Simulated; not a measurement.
**Two runs on TaN**

System: TaN (Fm-3m, 2 atoms in the cell).
Method of run 1: DFT r2SCAN, scalar-relativistic, plane waves, PAW, no spin polarisation.

The structure derives from a Materials Project entry. Text and figures count atoms from 1; the logs count them from 0 in places.

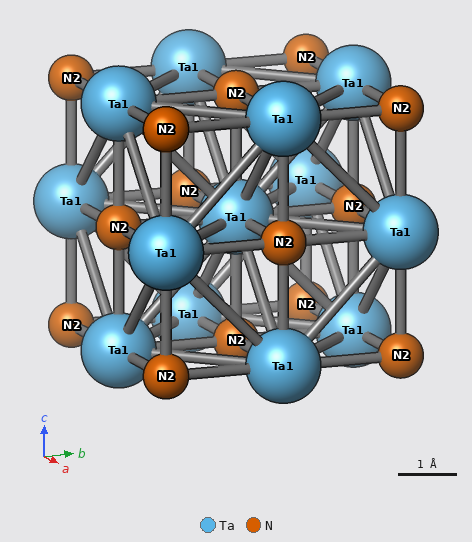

The input geometry (ball-and-stick view of the cell 4 times as large as that of the calculation, set on its symmetry axes, seen slightly off an axis; atoms are numbered from 1 in the order of the input). Near neighbours in the crystal (not all of them lie inside the picture): Ta has 6 N at 2.19 Å and 12 Ta at 3.09 Å; N has 6 Ta at 2.19 Å.

### Input, run 1
```yaml
crystal:
  lattice:
    - [0.0, 2.1879310204, 2.1879310204]
    - [2.1879310204, 0.0, 2.1879310204]
    - [2.1879310204, 2.1879310204, 0.0]
  atoms:
    - { symbol: Ta, position: [0.5, 0.5, 0.5] }
    - { symbol: "N", position: [0.0, 0.0, 0.0] }
basis:
  ecutwfc: 500
kpoints:
  mp_grid: { grid: [16, 16, 16] }
  band_path:
    path:
      - [0.0, 0.0, 0.0]
      - [0.5, 0.0, 0.5]
      - [0.625, 0.25, 0.625]
      - [0.375, 0.375, 0.75]
      - [0.5, 0.5, 0.5]
      - [0.5, 0.25, 0.75]
      - [0.0, 0.0, -0.5]
    npoints: 1
hamiltonian:
  xc: r2scan
scf:
  occupations: { method: gaussian, width: 0.1 }
  n_extra_bands: 4
output:
  forces: true
  stress: true
  eigenvalues: true
```

Command:
```bash
dft run input.yaml --threads 1 --pin off --max-ram 2560MiB --backend cpu --events-out ev --progress --plain --runs-dir out
```

Hardware: 1 thread of AMD EPYC (Zen 3), 189 GiB of memory available, shared host.

### Output, shortened to warnings, some set-up lines, iterations and results (run 1)
```
Basis set: ecut = 500 eV, 531 PW (Γ), exchange–correlation on 96×96×96 points (64 copies of the dense FFT grid, shifted against one another)
Symmetry: 48 space group operations
k-points: 145 of 4096
Initial density: superposition of atomic densities (neutral atoms: chi_scale 0, normalization atom), corrected by the library's trained network
[...]
SCF iter   1: F=—  HF=-10330.974412 eV  |F-HF|=—  |Δ(HF+E_count)|=         —  Δρ=7.28e-3  dr2=3.41e-3  dr2_τ=1.39e-1  ethr=1.77e-3  ⟨swp⟩=5.8  Hψ=10374  notcnv=0
SCF iter   2: F=—  HF=-10331.048542 eV  |F-HF|=—  |Δ(HF+E_count)|=   7.41e-2  Δρ=6.26e-3  dr2=5.28e-3  dr2_τ=3.21e-4  ethr=1.89e-5  ⟨swp⟩=2.0  Hψ=4792  notcnv=0  defer=14
SCF iter   3: F=—  HF=-10331.048842 eV  |F-HF|=—  |Δ(HF+E_count)|=   2.99e-4  Δρ=3.74e-3  dr2=9.50e-4  dr2_τ=2.25e-4  ethr=1.89e-5  ⟨swp⟩=2.0  Hψ=2565  notcnv=0  defer=14
SCF iter   4: F=—  HF=-10331.049595 eV  |F-HF|=—  |Δ(HF+E_count)|=   7.53e-4  Δρ=2.46e-3  dr2=1.37e-3  dr2_τ=9.05e-5  ethr=5.28e-6  ⟨swp⟩=2.2  Hψ=3102  notcnv=0  defer=14
SCF iter   5: F=—  HF=-10331.049322 eV  |F-HF|=—  |Δ(HF+E_count)|=   2.73e-4  Δρ=4.72e-4  dr2=4.98e-5  dr2_τ=1.30e-6  ethr=5.28e-6  ⟨swp⟩=2.0  Hψ=2451  notcnv=0  defer=14
SCF iter   6: F=—  HF=-10331.049313 eV  |F-HF|=—  |Δ(HF+E_count)|=   9.11e-6  Δρ=4.98e-5  dr2=4.40e-7  dr2_τ=2.09e-8  ethr=2.77e-7  ⟨swp⟩=2.1  Hψ=2467  notcnv=0  defer=14
SCF iter   7: F=-10331.049313 eV  HF=-10331.049313 eV  |F-HF|=5.68e-10  |Δ(HF+E_count)|=   1.77e-8  Δρ=5.45e-6  dr2=3.46e-9  dr2_τ=8.26e-10  ethr=5.56e-10  ⟨swp⟩=6.4  Hψ=9255 …
SCF 1 converged in 7 iterations: F = -10331.049313 eV  dr2 = 3.46e-9
NSCF: frozen V_eff on 7 k-points
SCF converged after 7 iterations
Free energy (F): -10331.049313 eV
Harris-Foulkes:  -10331.049313 eV  (|F-HF|=5.68e-10)
Internal energy: -10331.043899 eV  (E = F + TS)
E sigma→0 (E₀):  -10331.046606 eV
Entropy (-TS):   -0.005414 eV (-2.707 meV/atom)
Fermi energy:    22.119597 eV
--- Per-component energies (eV) ---
  E_band       = -54.223226
  E_kinetic    = 504.233821
  E_local      = -574.172894  (includes V_loc(G=0)·N_el)
  E_nonlocal   = 59.930261
  E_hartree    = 194.959823
  E_xc         = -266.164228
  E_vxc        = -309.223239  (∫ρ·V_xc dr)
  E_paw        = -8552.478051  (= ΣΔE_a)
  E_vpaw       = -140.890399  (= ΣTr[D̂ρ^β])
  E_aug_tail   = 0.000080  (compensation charges beyond the density's cutoff)
  E_vtau       = 15.979512  (kinetic-family band-sum trace: ∫τ·v_τ [+ j·A + Jᵃ·Aᵃ] dr)
  E_ewald      = -1696.566866
  E_core_change = -0.785845  (= ΣΔE_core)
  E_smearing   = -0.005414  (= −TS)
  E_closure    = 0.000000  (closes the sum)
  Σ components = -10331.049313   (vs F -10331.049313, Δ=0.00e0)
--- Forces (eV/Å), atoms counted from 1 ---
  atom   1  Ta     0.00000000    -0.00000000    -0.00000000
  atom   2  N     -0.00000000     0.00000000     0.00000000
  max |Σ_I F_I| component: 4.21e-29 eV/Å
--- Stress (GPa, compression-positive) ---
        5.122902      -0.000000       0.000000
        0.000000       5.122902      -0.000000
       -0.000000       0.000000       5.122902
  P = ⅓ Tr σ = 5.1229 GPa (51.229 kbar)
```

The input of run 2 differs as follows (lines with − go, lines with + come):
```diff
-  ecutwfc: 500
+  ecutwfc: 420
-  xc: r2scan
+  xc: pbesol
```

How does run 2 compare with run 1?

The total energies belong to different methods, so their difference says nothing on which is more stable or more accurate. The pressure goes from 5.12 to −0.01 GPa. The functional changes from r2SCAN to PBEsol. The SCF takes 6 iterations against 7. The plane waves at Γ go from 531 to 411. On the same kind of shared host run 2 took about 0.53 times as long.

### Output, shortened to warnings, some set-up lines, iterations and results (run 2)
```
Basis set: ecut = 420 eV, 411 PW (Γ), exchange–correlation on 48×48×48 points (8 copies of the dense FFT grid, shifted against one another)
Symmetry: 48 space group operations
k-points: 145 of 4096
Initial density: superposition of atomic densities (neutral atoms: chi_scale 0, normalization atom), corrected by the library's trained network
[...]
SCF iter   1: F=—  HF=-10187.069082 eV  |F-HF|=—  |Δ(HF+E_count)|=         —  Δρ=1.44e-2  dr2=4.45e-2  ethr=1.77e-3  ⟨swp⟩=5.4  Hψ=9644  notcnv=0
SCF iter   2: F=—  HF=-10187.062426 eV  |F-HF|=—  |Δ(HF+E_count)|=   6.66e-3  Δρ=8.33e-3  dr2=1.66e-2  ethr=2.47e-4  ⟨swp⟩=1.0  Hψ=3045  notcnv=0
SCF iter   3: F=—  HF=-10187.058482 eV  |F-HF|=—  |Δ(HF+E_count)|=   3.94e-3  Δρ=7.86e-4  dr2=6.49e-5  ethr=9.21e-5  ⟨swp⟩=2.1  Hψ=2403  notcnv=0
SCF iter   4: F=—  HF=-10187.058449 eV  |F-HF|=—  |Δ(HF+E_count)|=   3.33e-5  Δρ=1.17e-4  dr2=3.09e-6  ethr=3.61e-7  ⟨swp⟩=2.0  Hψ=3165  notcnv=0
SCF iter   5: F=-10187.058448 eV  HF=-10187.058448 eV  |F-HF|=9.61e-9  |Δ(HF+E_count)|=   8.67e-7  Δρ=1.42e-5  dr2=1.92e-8  ethr=1.72e-8  ⟨swp⟩=2.9  Hψ=3062  notcnv=0
SCF iter   6: F=-10187.058448 eV  HF=-10187.058448 eV  |F-HF|=1.00e-10  |Δ(HF+E_count)|=   3.16e-9  Δρ=1.45e-6  dr2=1.06e-10  ethr=1.07e-10  ⟨swp⟩=2.5  Hψ=6655  notcnv=0
SCF 1 converged in 6 iterations: F = -10187.058448 eV  dr2 = 1.06e-10
NSCF: frozen V_eff on 7 k-points
SCF converged after 6 iterations
Free energy (F): -10187.058448 eV
Harris-Foulkes:  -10187.058448 eV  (|F-HF|=1.00e-10)
Internal energy: -10187.052826 eV  (E = F + TS)
E sigma→0 (E₀):  -10187.055637 eV
Entropy (-TS):   -0.005622 eV (-2.811 meV/atom)
Fermi energy:    21.874059 eV
--- Per-component energies (eV) ---
  E_band       = -40.911858
  E_kinetic    = 501.621064
  E_local      = -574.625468  (includes V_loc(G=0)·N_el)
  E_nonlocal   = 62.962264
  E_hartree    = 193.338560
  E_xc         = -278.424337
  E_vxc        = -282.378933  (∫ρ·V_xc dr)
  E_paw        = -8395.600027  (= ΣΔE_a)
  E_vpaw       = -135.168112  (= ΣTr[D̂ρ^β])
  E_aug_tail   = 0.000239  (compensation charges beyond the density's cutoff)
  E_ewald      = -1696.566866
  E_core_change = 0.241745  (= ΣΔE_core)
  E_smearing   = -0.005622  (= −TS)
  E_closure    = 0.000000  (closes the sum)
  Σ components = -10187.058448   (vs F -10187.058448, Δ=0.00e0)
--- Forces (eV/Å), atoms counted from 1 ---
  atom   1  Ta     0.00000000    -0.00000000    -0.00000000
  atom   2  N     -0.00000000     0.00000000     0.00000000
  max |Σ_I F_I| component: 2.54e-29 eV/Å
--- Stress (GPa, compression-positive) ---
       -0.008659      -0.000000      -0.000000
        0.000000      -0.008659       0.000000
       -0.000000      -0.000000      -0.008659
  P = ⅓ Tr σ = -0.0087 GPa (-0.087 kbar)
```

### The two runs side by side

| quantity | run 1 | run 2 |
| --- | --- | --- |
| outcome | converged | converged |
| free energy per atom (eV) | −5165.5247 | −5093.5292 |
| energy per atom, smearing taken to zero (eV) | −5165.5233 | −5093.5278 |
| gap on the mesh (eV) | 0.00 | 0.00 |
| pressure (GPa) | 5.12 | −0.01 |
| largest force (eV/Å) | 0.000 | 0.000 |
| SCF iterations | 7 | 6 |
| irreducible k-points | 145 | 145 |
| plane waves at Γ | 531 | 411 |
| wall time (shared host) | 15 s | 8.1 s |

For both runs: Spin–orbit coupling is left out, which matters for Ta. For run 1: The cell is under a pressure of 5.1 GPa at this level, so it is not at its volume of zero pressure.
